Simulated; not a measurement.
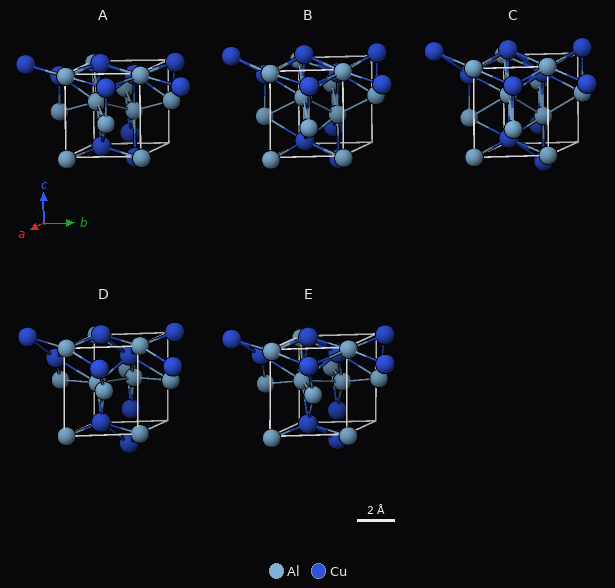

5 geometries from one relaxation of crystalline Al3Cu2 (set up in P1), in shuffled order. A ball-and-stick model of the cell of the calculation, seen slightly off an axis.

Case: all atoms moved at random, sigma 0.4 Å for each component, cell strained at random, sigma 0.01; relaxed back.

Method: DFT PBEsol, scalar-relativistic, plane waves, PAW. Settings: plane-wave cutoff 420 eV; k-point mesh 12 × 12 × 8; occupations gaussian; smearing width 0.15 eV; no spin polarisation; cell and atoms relaxed; force threshold 0.01 eV/Å; at most 80 steps.

Q: Order the frames from highest to lowest energy.

A: D, E, A, B, C. They are steps 0, 2, 4, 6, 13, at +2549 meV per atom, +497 meV per atom, +153 meV per atom, +58.0 meV per atom relative to the last. After 11 accepted moves (13 points after the start) the energy has fallen by 2549 meV per atom. The largest force component goes from 19 to 0.00053 eV/Å. The pressure goes from 58.39 to −0.01 GPa. The SCF was repeated twice at an unchanged geometry on a basis and grid sized afresh for the cell, which shifted the energy by 0.2 meV per atom at most. The atom that moves furthest relative to the cell is an Al atom (1.13 Å along [3 1 −2]). Largest moves by element: Al 1.13 Å, Cu 0.75 Å. Cell: a 4.077 → 4.099 Å (+0.5 %), b 4.068 → 4.099 Å (+0.7 %), c 4.932 → 4.983 Å (+1.0 %), α 89.3° → 90.0°. Volume +2.4 %. Among the contacts that change: Al–Cu 3.911 → 2.556 Å, Al–Cu 3.801 → 2.556 Å, Al–Al 1.641 → 2.791 Å, Al–Cu 3.655 → 2.537 Å. New near contacts form, among them: Al–Cu (3.07 → 2.49 Å), Al–Cu (3.38 → 2.49 Å), Al–Cu (3.66 → 2.54 Å), Al–Cu (3.80 → 2.56 Å). Bond angles that change, for instance: Al–Al–Cu 117.5° → 58.0°, Cu–Al–Cu 162.6° → 112.2°, Al–Al–Al 142.2° → 94.5°. The space group (tolerance 0.01 Å) goes from P1 (No. 1) to P-3m1 (No. 164).

Time and hardware: the PBEsol cell relaxation behind this (5 atoms in its input) took 5.3 min (wall time) on 2 threads of AMD EPYC 9R45 (Zen 5), with a peak memory of 1.2 GiB. Launch command: `dft run input.yaml --threads 2 --pin off --max-ram 5120MiB --backend cpu --events-out ev --progress --plain --runs-dir out`. The host was shared with other jobs. The program was a development build.
